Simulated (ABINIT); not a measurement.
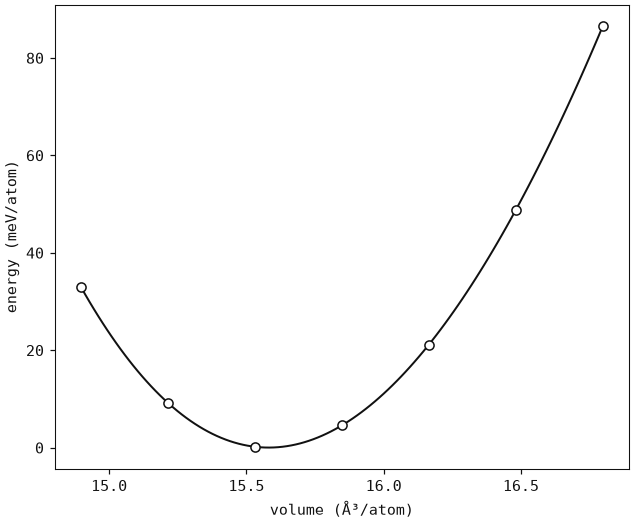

Plotted: energy against volume.

How it was computed, with ABINIT 10.8.3: plane-wave DFT, no spin polarisation; energies at scaled volumes of the given cell, shape and fractions fixed, counted from the fit's minimum, third-order Birch-Murnaghan fit. Level: revPBE with D3.

> For which of these solids was it computed?
A. HgS, Fm-3m (No. 225)
B. HfO₂, Fm-3m (No. 225)
C. W, Im-3m (No. 229)

C, W: energy from 0.15 meV/atom to 86.61 meV/atom, V0 15.58 Å³/atom, B0 328 GPa. The others give: HgS, energy from 0.20 meV/atom to 51.59 meV/atom, V0 20.73 Å³/atom, B0 81.7 GPa; HfO₂, energy from 0.53 meV/atom to 65.33 meV/atom, V0 10.79 Å³/atom, B0 252 GPa.

For HfO₂, limits of the calculation: pressures at fixed basis lie under the slope of the energies.

For HgS, limits of the calculation: pressures at fixed basis lie under the slope of the energies; spin-orbit coupling left out, heavy elements.

For W, limits of the calculation: pressures at fixed basis lie under the slope of the energies.

Time and hardware: 3 timed runs behind this (revPBE+D3 equation of state) took 46 s to 2.6 min of wall time each, on one thread of Arm Neoverse V1 or Intel Xeon at 2.7 GHz. Launch command: `abinit run.abi > log 2>&1`. The hosts were shared, so the times are rough.
